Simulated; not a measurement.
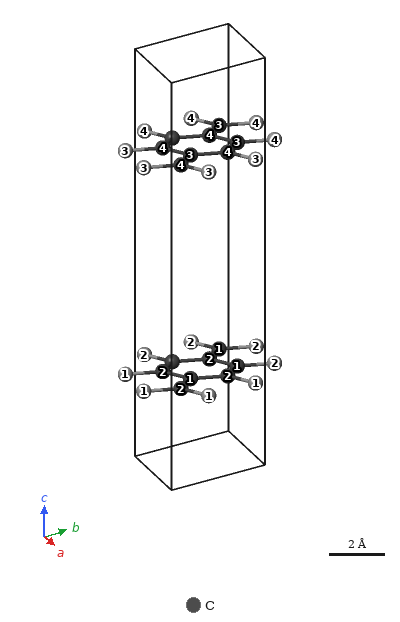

The input geometry (ball-and-stick view of the 2 × 2 repeat of the cell, with the vacuum cut short, seen slightly off an axis; neighbours outside the cell are drawn fainter; atoms are numbered from 1 in the order of the input). An atom can appear more than once, as a periodic image. Near neighbours in the periodic cell (some may lie outside the picture): C has 3 C at 1.42 Å.

**C: single-point calculation**

C (slab, 4 atoms in the cell), computed with DFT PBE, scalar-relativistic, plane waves, PAW, no spin polarisation.

The structure derives from a Materials Project entry. It belongs to a series of runs on one base structure; here: (0 0 1) slab cut from the bulk. Figures and captions count atoms from 1; the log counts them from 0 in places.

Input file:
```yaml
crystal:
  lattice:
    - [2.4663511032, 0.0, 0.0]
    - [-1.2331755516, 2.13592271, 0.0]
    - [0.0, 0.0, 23.5214856148]
  atoms:
    - { symbol: C, position: [0.3333333333, 0.6666666667, 0.3188574107] }
    - { symbol: C, position: [0.6666666667, 0.3333333333, 0.3188574107] }
    - { symbol: C, position: [0.3333333333, 0.6666666667, 0.6811425893] }
    - { symbol: C, position: [0.6666666667, 0.3333333333, 0.6811425893] }
basis:
  ecutwfc: 420
kpoints:
  mp_grid: { grid: [15, 15, 1] }
hamiltonian:
  xc: pbe
scf:
  occupations: { method: gaussian, width: 0.1 }
output:
  forces: true
  stress: true
  eigenvalues: true
  write_density: true
  write_potential: true
  elf: true
  volumetric_format: npy
efield:
  axis: 3
  dipole_correction: true
  ramp_width: 0.04
```

Launch command:
```bash
dft run input.yaml --threads 1 --pin off --max-ram 2560MiB --backend cpu --events-out ev --progress --plain --runs-dir out
```

The program's output:
```
Engine: dft, x86_64-unknown-linux-gnu
Pseudopotentials: kind: paw
Pseudopotential: C, paw, valence charge 4, recommended cutoff 420 eV (normal), C.paw
Functional definition: PBE
  parameter kappa = 0.804
  parameter beta = 0.06672455060314922
  exchange = pbe_x(kappa = kappa, mu = beta*pi^2/3)
  correlation = pbe_c(beta = beta)
Crystal: 4 atoms, lattice volume = 123.910 Å³
Basis set: ecut = 420 eV, 2341 PW (Γ), exchange–correlation on 36×36×320 points (8 copies of the dense FFT grid, shifted against one another)
Bands: 12, of which v1, the nominal top of the filled ones, is band 8 counted from 1 (7 counted from 0)
Symmetry: 12 space group operations
k-points: 27 of 225
Non-local potential: C, projectors of the file, l = 0: 2, l = 1: 2, l = 2: 1
PAW form: soft (Blöchl's): semilocal exchange-correlation on the pseudo side does not see the compensation charge
PAW one-centre angular grid: C, 110 points (default); XC on 64 Gauss nodes
Initial density: superposition of atomic densities (neutral atoms: chi_scale 0, normalization atom), corrected by the library's trained network
Initial wavefunctions: pseudopotential atomic-orbital guess
Functional: x = pbe(κ = 0.804, μ = 0.2195149727645171), c = pbe(β = 0.06672455060314922)
SCF iter   1: F=—  HF=-1003.765444 eV  |F-HF|=—  |Δ(HF+E_count)|=         —  Δρ=2.23e-3  dr2=5.39e-3  ethr=1.77e-3  p=0.000 e·Å  D=6.07e-14 V/Å  ΔV_dip=-0.00 eV  dr2_dipole=4.63e-12  V_vac-E_F(+/−)=4.35/4.35 eV  ⟨swp⟩=6.2  Hψ=2145  notcnv=0
efield: sawtooth ramp at fractional position 0.9800 (placed from the atoms, in the widest stretch of the axis that holds none; the zero of the levels goes with the place), width 0.0400; the density the first Hamiltonian is built on has a dipole p = 0.000 e·Å; the dipole correction subtracts the counter field D = 6.07e-14 V/Å, which shifts the + side's vacuum level by -0.00 eV against the − side's; the planar-averaged density in the ramp window peaks in size at 5.1e-5 e/Å³
preconditioner: auto → LDOS  [metal: Δε(μ)=0.000 eV  Ē_g=14.787 eV  σ=0.100 eV  W_gap=0.00  n_scr=14 (ndim 8)  ℏωp=13.3 eV  f_vac=0.671  D(μ)=0.40/eV (n_scr^D=4)  β→1.0]
SCF iter   2: F=—  HF=-1003.765259 eV  |F-HF|=—  |Δ(HF+E_count)|=   1.85e-4  Δρ=4.65e-4  dr2=2.61e-4  ethr=3.37e-5  p=0.000 e·Å  D=1.54e-5 V/Å  ΔV_dip=-0.00 eV  dr2_dipole=8.68e-10  V_vac-E_F(+/−)=4.22/4.22 eV  ⟨swp⟩=2.7  Hψ=874  notcnv=0
SCF iter   3: F=—  HF=-1003.765195 eV  |F-HF|=—  |Δ(HF+E_count)|=   6.40e-5  Δρ=7.50e-5  dr2=7.82e-6  ethr=1.63e-6  p=0.000 e·Å  D=4.54e-6 V/Å  ΔV_dip=-0.00 eV  dr2_dipole=4.75e-10  V_vac-E_F(+/−)=4.25/4.25 eV  ⟨swp⟩=2.0  Hψ=593  notcnv=0
SCF iter   4: F=—  HF=-1003.765266 eV  |F-HF|=—  |Δ(HF+E_count)|=   7.07e-5  Δρ=1.78e-5  dr2=1.28e-6  ethr=4.89e-8  p=-0.000 e·Å  D=-2.08e-7 V/Å  ΔV_dip=0.00 eV  dr2_dipole=5.50e-13  V_vac-E_F(+/−)=4.25/4.25 eV  ⟨swp⟩=2.7  Hψ=617  notcnv=0
iter 5 did not close the SCF: its close was put off for the readings that it lacked (scf_convergence_deferred on its scf_iter line)
SCF iter   5: F=-1003.765266 eV  HF=-1003.765266 eV  |F-HF|=5.65e-8  |Δ(HF+E_count)|=   6.79e-8  Δρ=3.09e-6  dr2=6.39e-9  ethr=7.97e-9  p=0.000 e·Å  D=1.99e-7 V/Å  ΔV_dip=-0.00 eV  dr2_dipole=2.98e-12  V_vac-E_F(+/−)=4.25/4.25 eV  ⟨swp⟩=2.0  Hψ=451  notcnv=0
SCF iter   6: F=-1003.765266 eV  HF=-1003.765266 eV  |F-HF|=4.45e-9  |Δ(HF+E_count)|=   5.47e-8  Δρ=6.35e-7  dr2=2.01e-10  ethr=3.99e-11  p=0.000 e·Å  D=4.31e-8 V/Å  ΔV_dip=-0.00 eV  dr2_dipole=4.74e-14  V_vac-E_F(+/−)=4.25/4.25 eV  ⟨swp⟩=9.4  Hψ=2567  notcnv=0
SCF 1 converged in 6 iterations: F = -1003.765266 eV  dr2 = 2.01e-10
  greatest PAW one-centre occupation: 0.672 electrons in one spin orbital (limit 2), on the C atom at site 0 (counted from 0), in its partial waves of l = 0
```

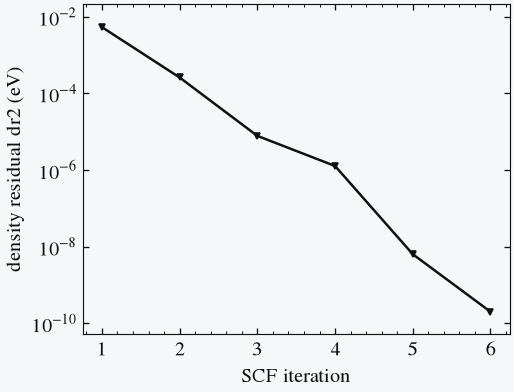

Convergence of the self-consistent field: density residual dr2 against the SCF iteration. The residual falls at every step.

```
WARN: The output density's exchange-correlation potential varies sharply where the density is thin. Do not read a vacuum level from v_tot or v_xc, or from such a field of the output density. On a cell that repeats whose density bears no net charge and no dipole along the vacuum's axis use v_es (v_loc + v_h of the components); under efield.dipole_correction with no amplitude use v_es + v_field, which holds any external_charges[].barrier, or the levels of the report's work_function block, which leave it out; under a non-zero efield.amplitude the vacuum is tilted and has no level; on a cell that repeats and bears such a dipole with no correction it is tilted too, and efield.dipole_correction with no amplitude gives each side of its ramp a level where efield: is served; in a cell that repeats whose density bears a net charge (total_charge, or a fill off its count) it is curved and has none; of a slab under crystal.periodic whose density bears no net charge use v_es, which has a level on each side, short of where the two are joined; of another it falls or rises all the way out and has none; of a slab beside external_charges read slab_vacuum_level instead, which it has where they leave it neutral. The grid or the basis barely resolves most such structure, and the values can differ between equally converged runs; as a rule a tighter scf.convergence.dr2_threshold does not remove it. Where the density itself ripples (under the LDA too) a higher basis.ecutwfc lessens it. The files hold the spikes' plane waves up to the density's cutoff. Files: v_tot_of_output_density and the like, and their columns of v_z.tsv (output.write_potential); v_xc_of_output_density and the like, and their columns of v_comp_z.tsv (output.write_potential_components). Measured: with its Gaussian average of σ = 0.25 Å subtracted twice, the exchange-correlation potential is over 0.1 eV at 392 of the grid points where the equally averaged density (valence and model cores) is under 1e-3 e/Å³, and 0.648 eV at the most among them, at an averaged density of 5.2e-6 e/Å³. The input density's (outcome.potential() and, of a run that writes arrays, v_tot and v_xc) is over 0.1 eV, so measured, at 458 points of its own thin density, 0.873 eV at the most. See output.write_potential in the manual, Limitations
SCF converged after 6 iterations
Free energy (F): -1003.765266 eV
Harris-Foulkes:  -1003.765266 eV  (|F-HF|=4.45e-9)
Internal energy: -1003.763260 eV  (E = F + TS)
E sigma→0 (E₀):  -1003.764263 eV
Entropy (-TS):   -0.002006 eV (-0.502 meV/atom)
Fermi energy:    -1.035538 eV
Dipole field:    D = -0.000000 V/Å  (p = -0.000000 e·Å, saw-weighted, corrected)
Work function:   Φ+ = 4.2457 eV   Φ− = 4.2457 eV
Levels:          The Fermi level and band energies are counted from a zero that moves with the ramp; work functions are not
--- Per-component energies (eV) ---
  E_band       = -162.942897
  E_kinetic    = 363.229601
  E_local      = -4542.344025  (includes V_loc(G=0)·N_el)
  E_nonlocal   = 109.141163
  E_hartree    = 2085.846160
  E_xc         = -191.832793
  E_vxc        = -237.471115  (∫ρ·V_xc dr)
  E_paw        = -397.356816  (= ΣΔE_a)
  E_vpaw       = -27.191013  (= ΣTr[D̂ρ^β])
  E_aug_tail   = 0.000029  (compensation charges beyond the density's cutoff)
  E_efield     = 0.000000  (sawtooth field / dipole correction)
  E_vefield    = 0.000000  (∫n·V_field dr)
  E_ewald      = 1569.553421
  E_smearing   = -0.002006  (= −TS)
  E_closure    = 0.000000  (closes the sum)
  Σ components = -1003.765266   (vs F -1003.765266, Δ=0.00e0)
--- Forces (eV/Å), atoms counted from 1 ---
  atom   1  C      0.00000000    -0.00000000     0.00000272
  atom   2  C      0.00000000     0.00000000     0.00000272
  atom   3  C     -0.00000000    -0.00000000    -0.00000262
  atom   4  C      0.00000000     0.00000000    -0.00000262
  max |Σ_I F_I| component: 1.97e-7 eV/Å
--- Stress (GPa, compression-positive) ---
        0.027410       0.000000      -0.000000
        0.000000       0.027410      -0.000000
        0.000000      -0.000000       0.004205
  P = ⅓ Tr σ = 0.0197 GPa (0.197 kbar)
--- Band table (eV; the first three rows and the last of 27) ---
  k-point 0: bands = ["-20.5552", "-20.5552", "-8.6540", "-8.6538", "-4.0845", "-4.0845", "-4.0842", "-4.0842", "2.0571", "2.3923", "2.8559", "3.6490"]
  k-point 1: bands = ["-20.4503", "-20.4503", "-8.5285", "-8.5283", "-4.5091", "-4.5091", "-4.3066", "-4.3064", "2.2000", "2.5342", "3.0002", "3.7907"]
  k-point 2: bands = ["-20.1364", "-20.1364", "-8.1540", "-8.1539", "-5.6369", "-5.6369", "-4.8699", "-4.8699", "2.6285", "2.9600", "3.4328", "4.2152"]
  k-point 26: bands = ["-13.6405", "-13.6405", "-13.6405", "-13.6405", "-11.6019", "-11.6018", "-1.0357", "-1.0357", "-1.0354", "-1.0354", "9.5689", "9.5867"]
```

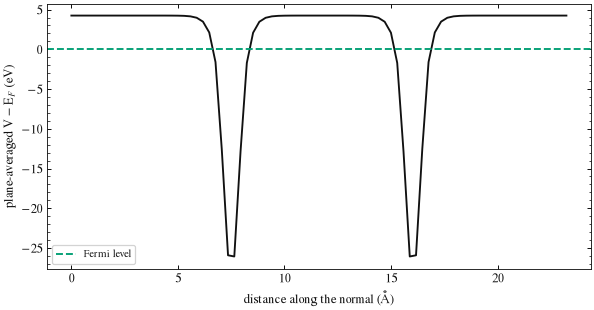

Plane average of the electrostatic potential energy of an electron across the cell, from the Fermi level. The vacuum level lies 4.25 eV above the Fermi level.

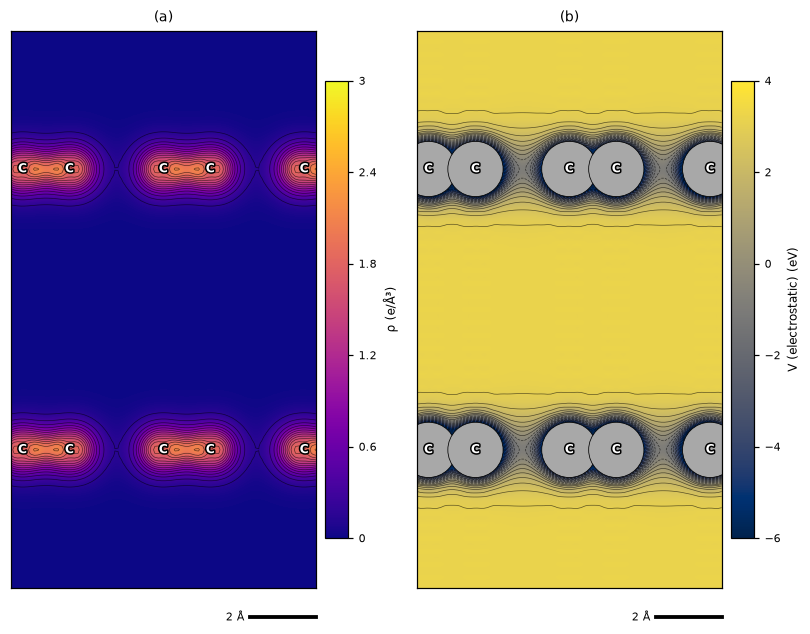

(a) valence electron density; (b) electrostatic potential energy of an electron on the (110) plane of the calculation cell, a cut from vacuum to vacuum. Grey discs, where drawn, cover atomic cores. The section cuts through C sites. C–C (1.42 Å): ρ at the midpoint is about 2 e/Å³. The density dies away to nearly zero in the vacuum. The fields are those of the smooth PAW valence density.

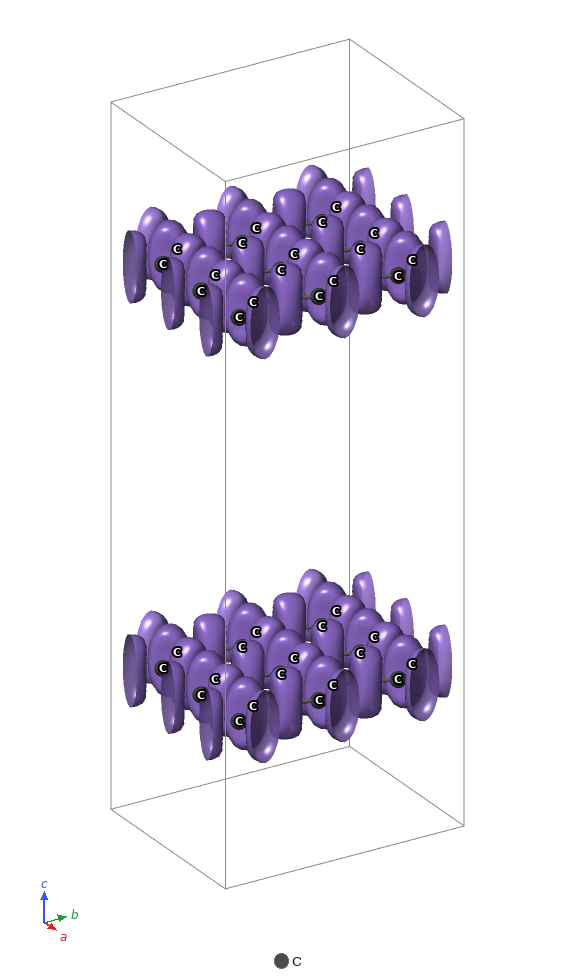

Isosurface of the ELF at 0.75 (purple), seen slightly off an axis. Only the valence region is drawn (cores and ρ < 0.01 e/Å³ removed). Sticks mark near contacts. The ELF exceeds this value in six regions between bonded C–C atoms (shared pairs), counted in one cell of 4 atoms.

Key numbers:

```csv
quantity,value
outcome,converged
electrons treated,16
free energy,−1003.7653 eV
"work function, top face",4.25 eV
"work function, bottom face",4.25 eV
Fermi energy,−1.036 eV
gap on the k-point mesh,none (metallic)
work function (upper face),4.25 eV
largest force (length of the vector),under 0.001 eV/Å
hardware,"1 thread of Intel Xeon (Sapphire Rapids), 16 GiB of memory available, shared host"
wall time,3.9 s
peak memory,0.42 GiB
```

Notes:

The program warns: the exchange-correlation potential is rough where the density is thin.
